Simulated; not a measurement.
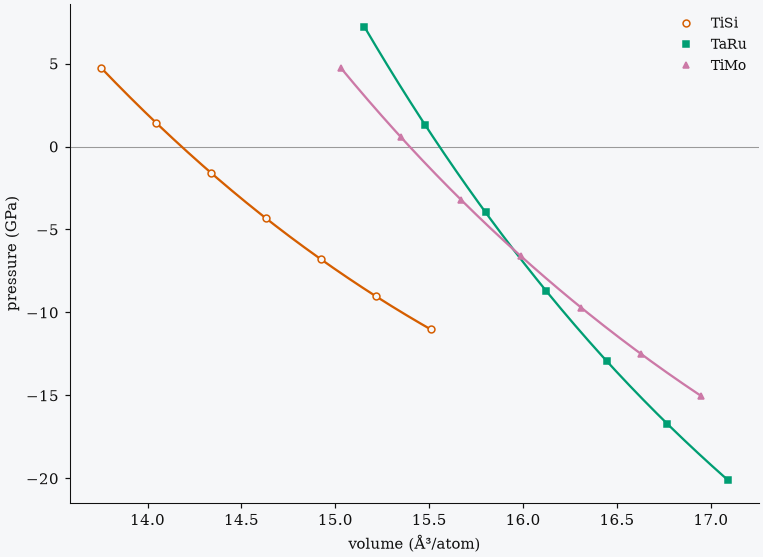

Pressure against volume, with one curve for each compound, for TaRu, TiMo and TiSi (all in space group Cmmm (No. 65)).

Settings that differ: TiSi: k mesh 10×10×7; TaRu: k mesh 10×10×7; TiMo: k mesh 10×10×6.

The fitted equilibrium volumes, smallest first, are TiSi 14.180, TiMo 15.395, TaRu 15.554 Å³/atom. The fitted bulk moduli, smallest first, are TiSi 146.9, TiMo 188.1, TaRu 262.1 GPa. For TiSi, the pressure falls from 4.75 GPa at volume 13.75 Å³/atom to −11.02 GPa at 15.51 Å³/atom, and changes sign near 14.18 Å³/atom. For TaRu, the pressure falls from 7.21 GPa at volume 15.15 Å³/atom to −20.10 GPa at 17.09 Å³/atom, and changes sign near 15.56 Å³/atom. For TiMo, the pressure falls from 4.73 GPa at volume 15.03 Å³/atom to −15.04 GPa at 16.95 Å³/atom, and changes sign near 15.40 Å³/atom.

Method: all-electron LAPW DFT, no spin polarisation; energies at scaled volumes of the given cell, shape and fractions fixed, counted from the fit's minimum, third-order Birch-Murnaghan fit. Level: PBEsol.

occupations Fermi–Dirac; smearing width 0.05 eV; potentials all electron LAPW, scalar relativistic.

Limits of the calculation: shape and atomic fractions are frozen while scaling, which makes layered, chain and framework solids too stiff.

Run times: 3 timed runs behind this (PBEsol equation of state; inputs of 2 atoms) took 81 s to 7.4 min of wall time each, on one thread of Intel Xeon Platinum 8259CL (Skylake/Cascade Lake) or Intel Xeon Platinum 8488C (Sapphire Rapids). The hosts were shared, so the times are rough. The program was a development build.
